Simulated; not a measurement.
The structure in question:

```
CELL_PARAMETERS angstrom
5.00715 0.00000 0.00000
0.00000 5.00715 0.00000
0.00000 0.00000 2.87610
ATOMIC_POSITIONS crystal
Ta 0.50000 0.50000 0.50000
Ta 0.00000 0.00000 0.00000
O 0.21472 0.78528 0.50000
O 0.78528 0.21472 0.50000
O 0.71472 0.71472 0.00000
O 0.28528 0.28528 0.00000
```

What crystal do these data define?

Its composition is TaO$_{2}$. The atoms follow space group P4_2/mnm (No. 136); the Bravais lattice is primitive tetragonal. Among the common structure types it is rutile. It has 6 atoms to the cell (2 Ta, 4 O). Ta is surrounded by six O and two Ta (2.02 to 2.09 Å to O, 2.88 Å to Ta). The O atoms are each bonded to three Ta at 2.02 to 2.09 Å. The bonds build a three-dimensional framework.

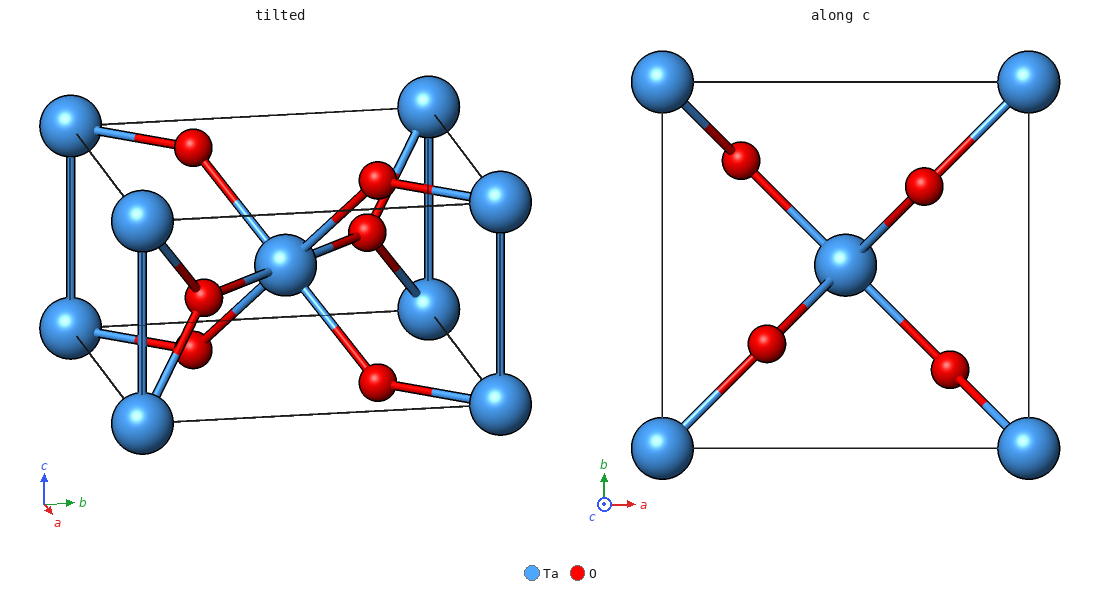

Drawn in the ball-and-stick manner and seen slightly off an axis and along the c axis. The wireframe shows the conventional unit cell. Colours: tantalum blue, oxygen red.

Provenance: a structure listed in the Materials Project. Earlier steps of the study, as a rule a relaxation of our own, may have changed the cell and positions, so they can lie some per cent off the listed ones. A calculation with the program used it as input.

At this level of theory the run's own cell isn't at rest (stretched, at -8 GPa), so its distances can differ from those at equilibrium, the more so the softer the solid.

A run of the PBEsol single point behind this (6 atoms in its input) took 14 s (wall time) on one thread of Intel Xeon Platinum 8488C (Sapphire Rapids), with a peak memory of 0.42 GiB. The command was `dft run input.yaml --threads 1 --pin off --max-ram 2560MiB --backend cpu --events-out ev --progress --plain --runs-dir out`. The host was shared with other jobs. The program was a development build.
